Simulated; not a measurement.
Input structure:

```
CELL_PARAMETERS angstrom
2.88057 0.00000 0.00000
-1.44029 2.49465 0.00000
0.00000 0.00000 15.22250
ATOMIC_POSITIONS crystal
Mo 0.66667 0.33333 0.58313
Mo 0.33333 0.66667 0.91099
Mo 0.00000 0.00000 0.23884
Mo 0.66667 0.33333 0.08901
Mo 0.33333 0.66667 0.41687
Mo 0.00000 0.00000 0.76116
N 0.66667 0.33333 0.32786
N 0.33333 0.66667 0.67214
N 0.00000 0.00000 0.00000
```

> Before looking at a picture, describe the arrangement of atoms.

Its composition is Mo2N. The structure has P-3m1 (No. 164) symmetry and a primitive hexagonal lattice. The cell holds 9 atoms (6 Mo, 3 N), Z = 3. By contacts within bonding range, the coordination numbers are Mo 9 to 12 (mean 11.0) and N 6. Some metal-metal contacts may not be counted.

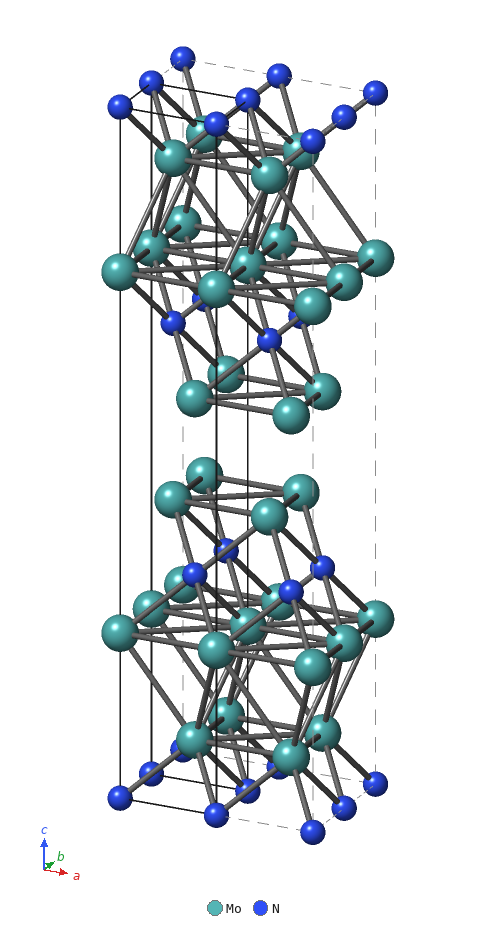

Crystal structure, ball-and-stick style, seen slightly off an axis. The solid frame is a single conventional unit cell within a 2×2×1 block. Colours: molybdenum teal, nitrogen blue.

The structure was taken from a structure listed in the Materials Project. The crystal was then opened or pressed together across a cut. A calculation with the program used it as input.

At this level of theory the run's own cell isn't at rest (forces up to 1.4 eV/Å), so its distances can differ from those at equilibrium, the more so the softer the solid.

The r2SCAN single point behind this (9 atoms in its input) took 19 s on 2 threads of Intel Xeon 6975P-C (Granite Rapids), with a peak memory of 1.1 GiB. Command: `dft run input.yaml --threads 2 --pin off --max-ram 5120MiB --backend cpu --events-out ev --progress --plain --runs-dir out`. The host was shared, and the program was a development build.
